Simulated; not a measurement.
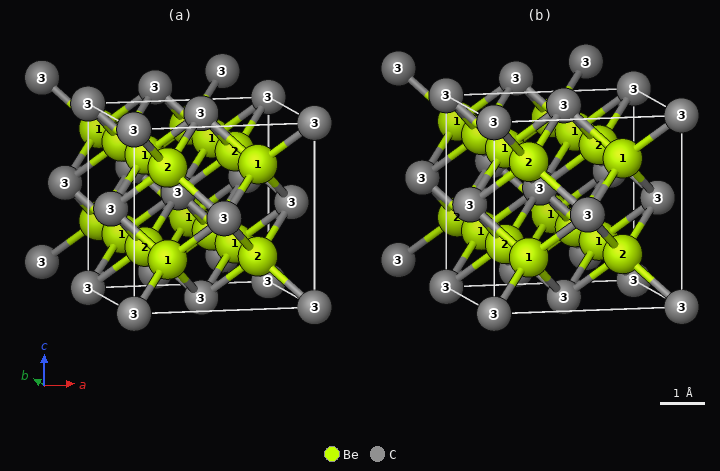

Left: a symmetric starting cell of Be$_{2}$C. Right: the same structure after one change, at the same scale. The picture is a ball-and-stick view of the conventional cell (4 times the calculation's cell), repeated 1 × 2 × 1 with one cell outlined, seen slightly off an axis. Lengths and directions refer to the drawn axes.

Method: DFT PBE, scalar-relativistic, plane waves, PAW. (plane-wave cutoff 420 eV; k-point mesh 12 × 12 × 12; occupations gaussian; smearing width 0.02 eV; no spin polarisation)

> Which change leads from the left to the right?

All lengths are scaled by +3.9 % (volume +12.2 %), the atoms keeping their fractional coordinates. No relaxation follows. The starting cell wasn't computed here and needn't be at equilibrium, so the pressure needn't be due to the change alone.

> How do the computed properties respond?

The pressure is −19.1 GPa (not all of it need come from the change, since the unchanged cell can be under pressure at this level too). All forces vanish by symmetry. Near-neighbour distances before and after: Be–C 1.875 → 1.948 Å. The space group stays Fm-3m (No. 225).

Run time: the PBE single point behind this (3 atoms in its input) took 0.68 s (wall time) on one thread (processor not recorded). The program was a development build.
